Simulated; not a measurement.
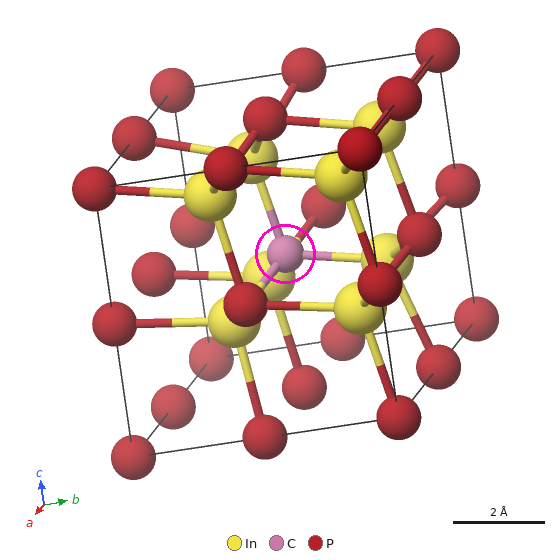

Ball-and-stick representation of a periodic structure, projected slightly off an axis. One supercell is framed, with atoms on its boundary repeated. The host is InP, in a cell of 16 sites, and the cell carries a charge of -1. A ring marks the defect's site.

Name the defect and give its surroundings.

Answer. Carbon on a phosphorus site (a substitutional impurity). It is bonded to four In in a tetrahedral arrangement at about 2.3 Å.

The atoms were relaxed in the host's cell with the program, DFT PBE, scalar-relativistic, plane waves, PAW.

The PBE relaxation behind this (16 atoms in its input) took 2.2 min on 4 threads of Intel Xeon at 2.1 GHz (Emerald Rapids), with a peak memory of 1.3 GiB. The machine was shared, and the program was a development build.
